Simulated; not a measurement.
A series of calculations on GaN

Part 1: One mode

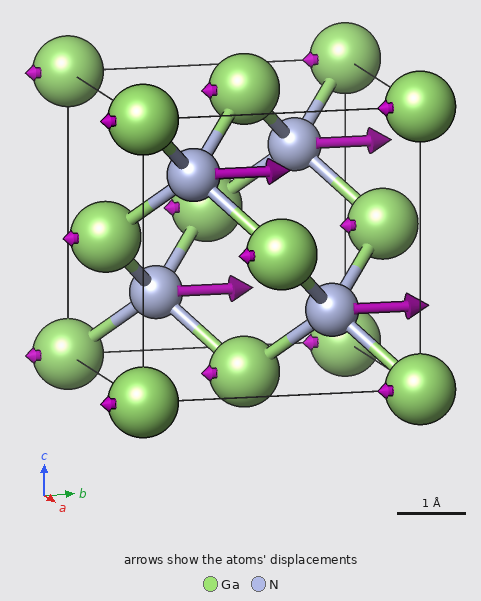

One vibrational mode of crystalline GaN relaxed at 40 GPa at the zone centre. The purple arrows are the displacements of the atoms (eigenvector over the root of the mass), of arbitrary overall length and sign. The picture is a ball-and-stick view of the conventional cell (4 times the calculation's cell), seen slightly off an axis. Lengths and directions refer to the drawn axes.

The calculation used DFT PBEsol, scalar-relativistic, plane waves, PAW. (plane-wave cutoff 420 eV; k-point mesh 10 × 10 × 10; occupations fixed; target pressure 40 GPa; no spin polarisation)

Frequencies are those without the non-analytic (LO–TO) term.

### What mode is this, and where does it lie in the spectrum?

This is the T₂ mode (triply degenerate; one member of the set is drawn) at 670 cm⁻¹, the only optical level, infrared- and Raman-active by symmetry. The N sublattice moves against the Ga sublattice, along b; the kinetic energy is shared as N 83 %, Ga 17 %. Its infrared intensity is 40 (D/Å)²/amu for the set. The value is the transverse one; the longitudinal partner lies at 848 cm⁻¹.

Part 2: One mode

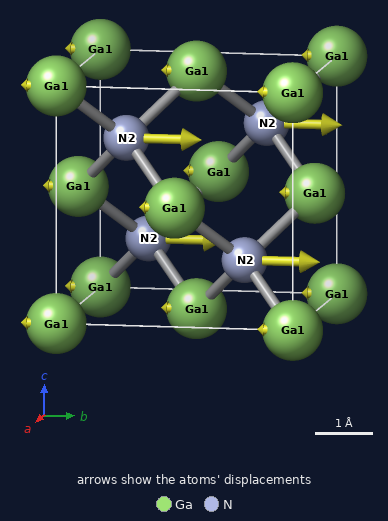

One vibrational mode of crystalline GaN relaxed at 50 GPa at the zone centre. Displacements are drawn as yellow arrows; their common scale and sign are arbitrary. A ball-and-stick model of the conventional cell (4 times the calculation's cell), seen slightly off an axis. Lengths and directions refer to the drawn axes.

All numbers below come from an electronic-structure code, DFT PBEsol, scalar-relativistic, plane waves, PAW.

Input
```yaml
crystal:
  lattice:
    - [0.0, 2.1181516398, 2.1181516398]
    - [2.1181516398, 0.0, 2.1181516398]
    - [2.1181516398, 2.1181516398, 0.0]
  atoms:
    - { symbol: Ga, position: [0.0, 0.0, 0.0] }
    - { symbol: "N", position: [0.75, 0.75, 0.75] }
basis:
  ecutwfc: 420
kpoints:
  mp_grid: { grid: [10, 10, 10] }
hamiltonian:
  xc: pbesol
scf:
  occupations: { method: fixed }
output:
  eigenvalues: true
phonons:
  method: dfpt
  dielectric: true
  rigid_motions: translations
  eigenvectors: true
```

Run as
```bash
dft run input.yaml --threads 1 --pin off --max-ram 3072MiB --backend cpu --events-out ev --progress --plain --runs-dir out
```

Frequencies are those without the non-analytic (LO–TO) term.

### Describe the mode and give its frequency.

This is the T₂ mode (triply degenerate; one member of the set is drawn) at 696 cm⁻¹, the only optical level, infrared- and Raman-active by symmetry. The N sublattice moves against the Ga sublattice, along b; the kinetic energy is shared as N 83 %, Ga 17 %. Its infrared intensity is 39 (D/Å)²/amu for the set. The value is the transverse one; the longitudinal partner lies at 874 cm⁻¹.

Part 3: Softest mode

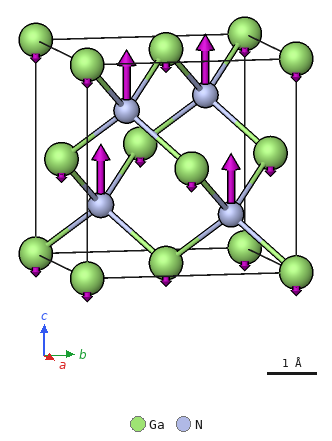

The lowest optical mode of solid GaN relaxed at 9 GPa, space group F-43m (No. 216), at the zone centre. The purple arrows give the relative displacements of the atoms. A ball-and-stick model of the conventional cell (4 times the calculation's cell), seen slightly off an axis. Lengths and directions refer to the drawn axes.

All numbers below come from DFT LDA, scalar-relativistic, plane waves, PAW. (plane-wave cutoff 420 eV; k-point mesh 10 × 10 × 10; occupations fixed; target pressure 9 GPa; no spin polarisation)

Frequencies are those without the non-analytic (LO–TO) term.

Is this crystal at a minimum with respect to the drawn distortion?

Answer. Yes: this softest mode has a real frequency, and so have all others here. That speaks for this wave vector alone: the rest of the zone wasn't checked in this run. This is the T₂ mode (triply degenerate; one member of the set is drawn) at 72.8 meV, the only optical level, infrared- and Raman-active by symmetry. The N sublattice moves against the Ga sublattice, along c; the kinetic energy is shared as N 83 %, Ga 17 %. Its infrared intensity is 41 (D/Å)²/amu for the set. The value is the transverse one; the longitudinal partner lies at 767 cm⁻¹.

Part 4: Softest mode

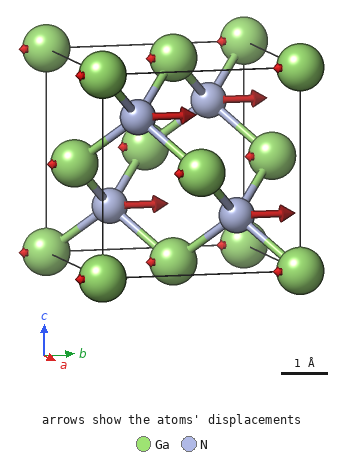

The lowest optical mode of solid GaN relaxed at −1 GPa, space group F-43m (No. 216), at the zone centre. Displacements are drawn as red arrows; their common scale and sign are arbitrary. The picture is a ball-and-stick view of the conventional cell (4 times the calculation's cell), seen slightly off an axis. Lengths and directions refer to the drawn axes.

Level of theory: DFT PBE, scalar-relativistic, plane waves, PAW.

The input:
```yaml
crystal:
  lattice:
    - [0.0, 2.2787269338, 2.2787269338]
    - [2.2787269338, 0.0, 2.2787269338]
    - [2.2787269338, 2.2787269338, 0.0]
  atoms:
    - { symbol: Ga, position: [0.0, 0.0, 0.0] }
    - { symbol: "N", position: [0.75, 0.75, 0.75] }
basis:
  ecutwfc: 420
kpoints:
  mp_grid: { grid: [10, 10, 10] }
hamiltonian:
  xc: pbe
scf:
  occupations: { method: fixed }
output:
  eigenvalues: true
phonons:
  method: dfpt
  dielectric: true
  rigid_motions: translations
  eigenvectors: true
```

Run as
```bash
dft run input.yaml --threads 1 --pin off --max-ram 3072MiB --backend cpu --events-out ev --progress --plain --runs-dir out
```

Frequencies are those without the non-analytic (LO–TO) term.

**Is this crystal at a minimum with respect to the drawn distortion?**

Yes: this softest mode has a real frequency, and so have all others here. That speaks for this wave vector alone: the rest of the zone wasn't checked in this run. This is the T₂ mode (triply degenerate; one member of the set is drawn) at 512 cm⁻¹, the only optical level, infrared- and Raman-active by symmetry. The N sublattice moves against the Ga sublattice, along b; the kinetic energy is shared as N 83 %, Ga 17 %. Its infrared intensity is 43 (D/Å)²/amu for the set. The value is the transverse one; the longitudinal partner lies at 686 cm⁻¹.

Wall times: LDA phonon run, 1.8 min; PBEsol phonon run (2 runs), 1.7 to 2 min each; PBE phonon run, 2.1 min. They ran on one thread of Intel Xeon at 2.5 GHz (Skylake/Cascade Lake). This isn't a like-for-like benchmark. The hosts were shared, so the times are rough. The program was a development build.
